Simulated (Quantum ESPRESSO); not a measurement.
**Geometry relaxation of CoSi2 (part 1 of 3)**

CoSi2 (3 atoms in the cell), computed with Kohn-Sham DFT of a periodic cell, PBEsol, GBRV 1.5 PBEsol, spin-polarised (Quantum ESPRESSO 7.5).

The structure derives from an entry of the Crystallography Open Database.

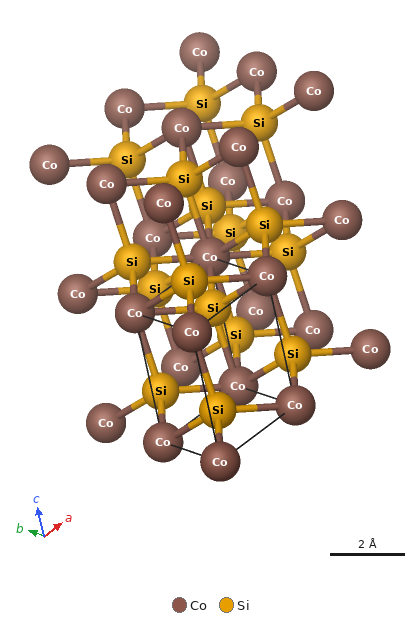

Figure 1. The starting structure (ball-and-stick view of the reduced cell, repeated 2 × 2 × 2, seen slightly off an axis). An atom can appear more than once, as a periodic image.

### The input
```
&CONTROL
  calculation = 'relax'
  prefix = 'pwscf'
  outdir = './tmp'
  pseudo_dir = './pseudo'
  tprnfor = .true.
  tstress = .true.
  disk_io = 'low'
  nstep = 40
  forc_conv_thr = 0.0004
  etot_conv_thr = 1d-05
/
&SYSTEM
  ibrav = 0
  A = 3.78728759
  nat = 3
  ntyp = 2
  ecutwfc = 56
  ecutrho = 448
  nbnd = 22
  occupations = 'smearing'
  smearing = 'fd'
  degauss = 0.00367493
  nspin = 2
  starting_magnetization(1) = 0.1176
  starting_magnetization(2) = 0
/
&ELECTRONS
  conv_thr = 6d-10
  electron_maxstep = 120
  mixing_beta = 0.3
/
&IONS
  ion_dynamics = 'bfgs'
/
ATOMIC_SPECIES
Co    58.9332 co_pbesol_v1.2.uspp.F.UPF
Si    28.0850 si_pbesol_v1.uspp.F.UPF
CELL_PARAMETERS alat
  -0.0035355118    0.7071023619    0.7071023619
   0.7071023619   -0.0035355118    0.7071023619
   0.7035668501    0.7035668501    0.0000000000
ATOMIC_POSITIONS alat
Co     0.0000000000    0.0000000000    0.0000000000
Si     1.0553502751    1.0553502751    1.0606535428
Si     0.3517834250    0.3517834250    0.3535511809
K_POINTS automatic
6 6 6 0 0 0
```

Run as:
```bash
OMP_NUM_THREADS=1 mpirun -n 2 pw.x -nk 2 -in pw.in > pw.out
```

### Log
```
This program is part of the open-source Quantum ESPRESSO suite
     for quantum simulation of materials; please cite
         "P. Giannozzi et al., J. Phys.:Condens. Matter 21 395502 (2009);
         "P. Giannozzi et al., J. Phys.:Condens. Matter 29 465901 (2017);
         "P. Giannozzi et al., J. Chem. Phys. 152 154105 (2020);
          URL
     in publications or presentations arising from this work. More details at

     Message from routine setup:
     using ibrav=0 with symmetry is DISCOURAGED, use correct ibrav instead

     K-points division:     npool     =       2
     Subspace diagonalization in iterative solution of the eigenvalue problem:
     a serial algorithm will be used

     G-vector sticks info
     --------------------
     sticks:   dense  smooth     PW     G-vecs:    dense   smooth      PW
     Sum        1585     797    241                41421    14597    2445

     Using Slab Decomposition

     bravais-lattice index     =            0
     lattice parameter (alat)  =       7.1569  a.u.
     unit-cell volume          =     259.2074 (a.u.)^3
     number of atoms/cell      =            3
     number of atomic types    =            2
     number of electrons       =        25.00
     number of Kohn-Sham states=           22
     kinetic-energy cutoff     =      56.0000  Ry
     charge density cutoff     =     448.0000  Ry
     scf convergence threshold =      6.0E-10
     mixing beta               =       0.3000
     number of iterations used =            8  plain     mixing
     energy convergence thresh.=      1.0E-05
     force convergence thresh. =      4.0E-04
     Exchange-correlation= SLA  PW   PSX  PSC
                           (   1   4  10   8   0   0   0)
     nstep                     =           40

     celldm(1)=   7.156936  celldm(2)=   0.000000  celldm(3)=   0.000000
     celldm(4)=   0.000000  celldm(5)=   0.000000  celldm(6)=   0.000000

     crystal axes: (cart. coord. in units of alat)
               a(1) = (  -0.003536   0.707102   0.707102 )
               a(2) = (   0.707102  -0.003536   0.707102 )
               a(3) = (   0.703567   0.703567   0.000000 )

     reciprocal axes: (cart. coord. in units 2 pi/alat)
               b(1) = ( -0.703593  0.703593  0.707111 )
               b(2) = (  0.703593 -0.703593  0.707111 )
               b(3) = (  0.710665  0.710665 -0.707111 )

     PseudoPot. # 1 for Co read from file:
     co_pbesol_v1.2.uspp.F.UPF
     Pseudo is Ultrasoft + core correction, Zval = 17.0
     Generated by new atomic code, or converted to UPF format
     Using radial grid of  863 points,  6 beta functions with:
                l(1) =   0
                l(2) =   0
                l(3) =   1
                l(4) =   1
                l(5) =   2
                l(6) =   2
     Q(r) pseudized with  8 coefficients,  rinner =    1.200   1.200   1.200
                                                       1.200   1.200

     PseudoPot. # 2 for Si read from file:
     si_pbesol_v1.uspp.F.UPF
     Pseudo is Ultrasoft + core correction, Zval =  4.0
     Generated by new atomic code, or converted to UPF format
     Using radial grid of  899 points,  6 beta functions with:
                l(1) =   0
                l(2) =   0
                l(3) =   1
                l(4) =   1
                l(5) =   2
                l(6) =   2
     Q(r) pseudized with  8 coefficients,  rinner =    0.900   0.900   0.900
                                                       0.900   0.900

     atomic species   valence    mass     pseudopotential
     Co               17.00    58.93320     Co( 1.00)
     Si                4.00    28.08500     Si( 1.00)

     Starting magnetic structure
     atomic species   magnetization
     Co              0.118
     Si              0.000

      8 Sym. Ops., with inversion, found

   Cartesian axes

     site n.     atom                  positions (alat units)
         1        Co     tau(   1) = (   0.0000000   0.0000000   0.0000000  )
         2        Si     tau(   2) = (   1.0553503   1.0553503   1.0606535  )
         3        Si     tau(   3) = (   0.3517834   0.3517834   0.3535512  )

     number of k points=    46  Fermi-Dirac smearing, width (Ry)=  0.0037
                       cart. coord. in units 2pi/alat
        k(    1) = (   0.0000000   0.0000000   0.0000000), wk =   0.0046296
        k(    2) = (   0.1184441   0.1184441  -0.1178519), wk =   0.0185185
        k(    3) = (   0.2368882   0.2368882  -0.2357037), wk =   0.0185185
        k(    4) = (  -0.3553323  -0.3553323   0.3535556), wk =   0.0092593
        k(    5) = (   0.1172655  -0.1172655   0.1178519), wk =   0.0185185
        k(    6) = (   0.2357096   0.0011785  -0.0000000), wk =   0.0185185
        k(    7) = (   0.3541537   0.1196226  -0.1178519), wk =   0.0370370
        k(    8) = (  -0.2380667  -0.4725978   0.4714075), wk =   0.0370370
        k(    9) = (  -0.1196226  -0.3541537   0.3535556), wk =   0.0370370
        k(   10) = (  -0.0011785  -0.2357096   0.2357037), wk =   0.0370370
        k(   11) = (   0.2345311  -0.2345311   0.2357037), wk =   0.0185185
        k(   12) = (   0.3529752  -0.1160870   0.1178519), wk =   0.0370370
        k(   13) = (   0.4714193   0.0023571  -0.0000000), wk =   0.0185185
        k(   14) = (  -0.1208012  -0.5898633   0.5892593), wk =   0.0370370
        k(   15) = (  -0.0023571  -0.4714193   0.4714075), wk =   0.0370370
        k(   16) = (   0.1160870  -0.3529752   0.3535556), wk =   0.0370370
        k(   17) = (  -0.3517966   0.3517966  -0.3535556), wk =   0.0092593
        k(   18) = (  -0.2333525   0.4702407  -0.4714075), wk =   0.0370370
        k(   19) = (  -0.1149084   0.5886848  -0.5892593), wk =   0.0370370
        k(   20) = (  -0.7071289  -0.0035356   0.0000000), wk =   0.0092593
        k(   21) = (  -0.0000000  -0.0000000   0.2357037), wk =   0.0092593
        k(   22) = (   0.2368882   0.2368882  -0.0000000), wk =   0.0092593
        k(   23) = (  -0.3553323  -0.3553323   0.5892593), wk =   0.0185185
        k(   24) = (  -0.2368882  -0.2368882   0.4714075), wk =   0.0185185
        k(   25) = (  -0.1184441  -0.1184441   0.3535556), wk =   0.0185185
        k(   26) = (   0.1172655  -0.1172655   0.3535556), wk =   0.0185185
        k(   27) = (  -0.2380667  -0.4725978   0.7071112), wk =   0.0185185
        k(   28) = (  -0.1196226  -0.3541537   0.5892593), wk =   0.0370370
        k(   29) = (  -0.0011785  -0.2357096   0.4714075), wk =   0.0370370
        k(   30) = (  -0.4690622   0.4690622  -0.2357037), wk =   0.0185185
        k(   31) = (  -0.2321740   0.7059503  -0.4714075), wk =   0.0370370
        k(   32) = (  -0.7059503   0.2321740   0.0000000), wk =   0.0185185
        k(   33) = (  -0.5875062   0.3506181  -0.1178519), wk =   0.0370370
        k(   34) = (  -0.3517966   0.3517966  -0.1178519), wk =   0.0185185
        k(   35) = (  -0.1149084   0.5886848  -0.3535556), wk =   0.0185185
        k(   36) = (  -0.7071289  -0.0035356   0.2357037), wk =   0.0185185
        k(   37) = (  -0.4702407   0.2333525  -0.0000000), wk =   0.0185185
        k(   38) = (  -0.2345311   0.2345311   0.0000000), wk =   0.0092593
        k(   39) = (  -0.5898633  -0.1208012   0.3535556), wk =   0.0185185
        k(   40) = (  -0.0000000  -0.0000000   0.4714075), wk =   0.0092593
        k(   41) = (  -0.2368882  -0.2368882   0.7071112), wk =   0.0092593
        k(   42) = (  -0.1184441  -0.1184441   0.5892593), wk =   0.0185185
        k(   43) = (  -0.5863277   0.5863277  -0.1178519), wk =   0.0185185
        k(   44) = (  -0.7047718   0.4678836  -0.0000000), wk =   0.0185185
        k(   45) = (  -0.4690622   0.4690622  -0.0000000), wk =   0.0092593
        k(   46) = (   0.0000000   0.0000000  -0.7071112), wk =   0.0046296

     Dense  grid:    41421 G-vectors     FFT dimensions: (  50,  50,  48)

     Smooth grid:    14597 G-vectors     FFT dimensions: (  36,  36,  36)

     Check: negative core charge=   -0.000010
     Generating pointlists ...
     new r_m :   0.2518 (alat units)  1.8018 (a.u.) for type    1
     new r_m :   0.2518 (alat units)  1.8018 (a.u.) for type    2

     Initial potential from superposition of free atoms

     starting charge      23.9987, renormalised to      25.0000
     Starting wfcs are   21 randomized atomic wfcs +    1 random wfcs

     Self-consistent Calculation

     iteration #  1     ecut=    56.00 Ry     beta= 0.30
     Davidson diagonalization with overlap
     ethr =  1.00E-02,  avg # of iterations =  5.6

     total energy              =    -311.74947360 Ry
     estimated scf accuracy    <      15.51306079 Ry

     total magnetization       =     1.26 Bohr mag/cell
     absolute magnetization    =     1.42 Bohr mag/cell

     iteration #  2     ecut=    56.00 Ry     beta= 0.30
     Davidson diagonalization with overlap
     ethr =  1.00E-02,  avg # of iterations =  3.0

     total energy              =    -316.96411157 Ry
     estimated scf accuracy    <      14.61630888 Ry

     total magnetization       =     0.18 Bohr mag/cell
     absolute magnetization    =     0.19 Bohr mag/cell

     iteration #  3     ecut=    56.00 Ry     beta= 0.30
     Davidson diagonalization with overlap
     ethr =  1.00E-02,  avg # of iterations =  2.0

     total energy              =    -317.53563682 Ry
     estimated scf accuracy    <       2.12996785 Ry

     total magnetization       =     0.13 Bohr mag/cell
     absolute magnetization    =     0.34 Bohr mag/cell

     iteration #  4     ecut=    56.00 Ry     beta= 0.30
     Davidson diagonalization with overlap
     ethr =  8.52E-03,  avg # of iterations =  1.0

     total energy              =    -317.72763133 Ry
     estimated scf accuracy    <       0.65815278 Ry

     total magnetization       =     0.21 Bohr mag/cell
     absolute magnetization    =     0.41 Bohr mag/cell

     iteration #  5     ecut=    56.00 Ry     beta= 0.30
     Davidson diagonalization with overlap
     ethr =  2.63E-03,  avg # of iterations =  2.0

     total energy              =    -317.21112884 Ry
     estimated scf accuracy    <       2.81920774 Ry

     total magnetization       =     0.07 Bohr mag/cell
     absolute magnetization    =     0.14 Bohr mag/cell

     iteration #  6     ecut=    56.00 Ry     beta= 0.30
     Davidson diagonalization with overlap
     ethr =  2.63E-03,  avg # of iterations =  2.0

     total energy              =    -317.53087196 Ry
     estimated scf accuracy    <       0.06478082 Ry

     total magnetization       =     0.12 Bohr mag/cell
     absolute magnetization    =     0.24 Bohr mag/cell

     iteration #  7     ecut=    56.00 Ry     beta= 0.30
     Davidson diagonalization with overlap
     ethr =  2.59E-04,  avg # of iterations =  1.8

     total energy              =    -317.46664231 Ry
     estimated scf accuracy    <       0.12079826 Ry

     total magnetization       =     0.25 Bohr mag/cell
     absolute magnetization    =     0.40 Bohr mag/cell

     iteration #  8     ecut=    56.00 Ry     beta= 0.30
     Davidson diagonalization with overlap
     ethr =  2.59E-04,  avg # of iterations =  2.2

     total energy              =    -317.46544652 Ry
     estimated scf accuracy    <       0.45447177 Ry

     total magnetization       =    -0.03 Bohr mag/cell
     absolute magnetization    =     0.03 Bohr mag/cell

     iteration #  9     ecut=    56.00 Ry     beta= 0.30
     Davidson diagonalization with overlap
     ethr =  2.59E-04,  avg # of iterations =  2.0

     total energy              =    -317.51893593 Ry
     estimated scf accuracy    <       0.00772032 Ry

     total magnetization       =     0.03 Bohr mag/cell
     absolute magnetization    =     0.07 Bohr mag/cell

     iteration # 10     ecut=    56.00 Ry     beta= 0.30
     Davidson diagonalization with overlap
     ethr =  3.09E-05,  avg # of iterations =  2.4

     total energy              =    -317.51662937 Ry
     estimated scf accuracy    <       0.01922685 Ry

     total magnetization       =     0.02 Bohr mag/cell
     absolute magnetization    =     0.05 Bohr mag/cell

[... 45 further cycles ...]
     iteration # 11     ecut=    56.00 Ry     beta= 0.30
     Davidson diagonalization with overlap
     ethr =  2.80E-06,  avg # of iterations =  1.0

     total energy              =    -317.51728753 Ry
     estimated scf accuracy    <       0.00301463 Ry

     total magnetization       =     0.01 Bohr mag/cell
     absolute magnetization    =     0.03 Bohr mag/cell

     iteration # 12     ecut=    56.00 Ry     beta= 0.30
     Davidson diagonalization with overlap
     ethr =  2.80E-06,  avg # of iterations =  1.5

     total energy              =    -317.51750889 Ry
     estimated scf accuracy    <       0.00004127 Ry

     total magnetization       =     0.00 Bohr mag/cell
     absolute magnetization    =     0.01 Bohr mag/cell

     iteration # 13     ecut=    56.00 Ry     beta= 0.30
     Davidson diagonalization with overlap
     ethr =  1.65E-07,  avg # of iterations =  1.5

     total energy              =    -317.51751079 Ry
     estimated scf accuracy    <       0.00000994 Ry

     total magnetization       =    -0.00 Bohr mag/cell
     absolute magnetization    =     0.00 Bohr mag/cell

     iteration # 14     ecut=    56.00 Ry     beta= 0.30
     Davidson diagonalization with overlap
     ethr =  3.98E-08,  avg # of iterations =  1.2

     total energy              =    -317.51751225 Ry
     estimated scf accuracy    <       0.00000108 Ry

     total magnetization       =    -0.00 Bohr mag/cell
     absolute magnetization    =     0.00 Bohr mag/cell

     iteration # 15     ecut=    56.00 Ry     beta= 0.30
     Davidson diagonalization with overlap
     ethr =  4.30E-09,  avg # of iterations =  1.5

     total energy              =    -317.51751236 Ry
     estimated scf accuracy    <       0.00000001 Ry

     total magnetization       =    -0.00 Bohr mag/cell
     absolute magnetization    =     0.00 Bohr mag/cell

     iteration # 16     ecut=    56.00 Ry     beta= 0.30
     Davidson diagonalization with overlap
     ethr =  5.23E-11,  avg # of iterations =  4.5

     total energy              =    -317.51751238 Ry
     estimated scf accuracy    <       0.00000016 Ry

     total magnetization       =     0.00 Bohr mag/cell
     absolute magnetization    =     0.00 Bohr mag/cell

     iteration # 17     ecut=    56.00 Ry     beta= 0.30
     Davidson diagonalization with overlap
     ethr =  5.23E-11,  avg # of iterations =  2.5

     total energy              =    -317.51751240 Ry
     estimated scf accuracy    <          2.3E-09 Ry

     total magnetization       =    -0.00 Bohr mag/cell
     absolute magnetization    =     0.00 Bohr mag/cell

     iteration # 18     ecut=    56.00 Ry     beta= 0.30
     Davidson diagonalization with overlap
     ethr =  9.34E-12,  avg # of iterations =  1.0

     total energy              =    -317.51751240 Ry
     estimated scf accuracy    <          3.0E-10 Ry

     total magnetization       =    -0.00 Bohr mag/cell
     absolute magnetization    =     0.00 Bohr mag/cell

     iteration # 19     ecut=    56.00 Ry     beta= 0.30
     Davidson diagonalization with overlap
     ethr =  1.19E-12,  avg # of iterations =  1.5

     total energy              =    -317.51751240 Ry
     estimated scf accuracy    <          1.8E-11 Ry

     total magnetization       =    -0.00 Bohr mag/cell
     absolute magnetization    =     0.00 Bohr mag/cell

     iteration # 20     ecut=    56.00 Ry     beta= 0.30
     Davidson diagonalization with overlap
     ethr =  1.00E-13,  avg # of iterations =  2.5
```

The PBEsol relaxation behind this (3 atoms in its input) took 2.1 min of wall time on 2 MPI ranks of Intel Xeon 6975P-C (Granite Rapids). The host was shared, so the time is rough.
